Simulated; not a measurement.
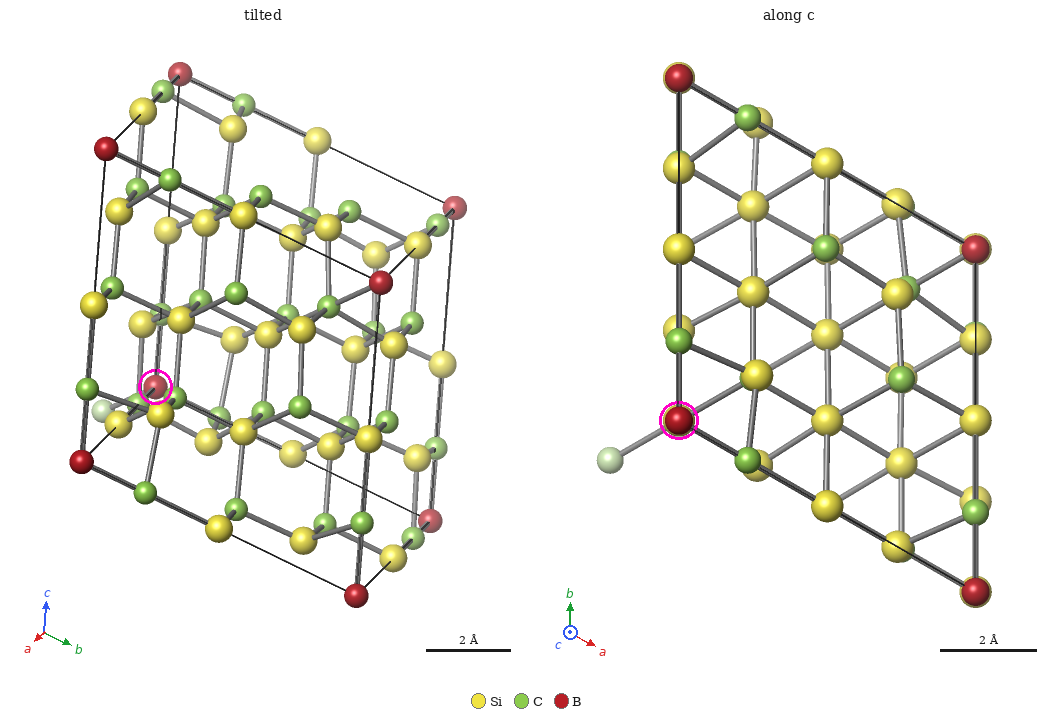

We look at a ball-and-stick model of the crystal slightly off an axis and along the c axis. Atoms at the boundary of the simulation cell (the box) are drawn once for each face, edge or corner they touch. The neighbours of the ringed atom that lie outside the box are added in fainter colours.

Cell dimensions are a = 7.59 Å, b = 7.59 Å, c = 7.59 Å, α = 109.47°, β = 109.47°, γ = 109.47°.

The composition is Si16BC16.

Question: What does the coordination shell of Si look like?

Answer: Four C in a distorted tetrahedral arrangement at about 1.9 to 2.0 Å.

Question: Look at the ringed atom: what is it and what does it bond to?

Answer: It is the only boron atom in the cell, bonded to four C in a tetrahedral arrangement at about 1.8 Å.

Question: Does the bonding give isolated units, chains, sheets or a framework?

Answer: The bonds build a three-dimensional framework.

Provenance: a structure listed in the Materials Project, repeated into a supercell with a point defect put in. Later steps of the study changed the cell or its atoms. The program was used for an electronic-structure calculation on it.

Run time: the PBE path search behind this (33 atoms in its input) took 5.6 min (wall time) on 4 threads of Arm Neoverse V1, with a peak memory of 1.4 GiB. Launch command: `dft run input.yaml --threads 4 --pin off --max-ram 10240MiB --backend cpu --events-out ev --progress --plain --runs-dir out`. The host was shared, so the time is rough. The program was a development build.
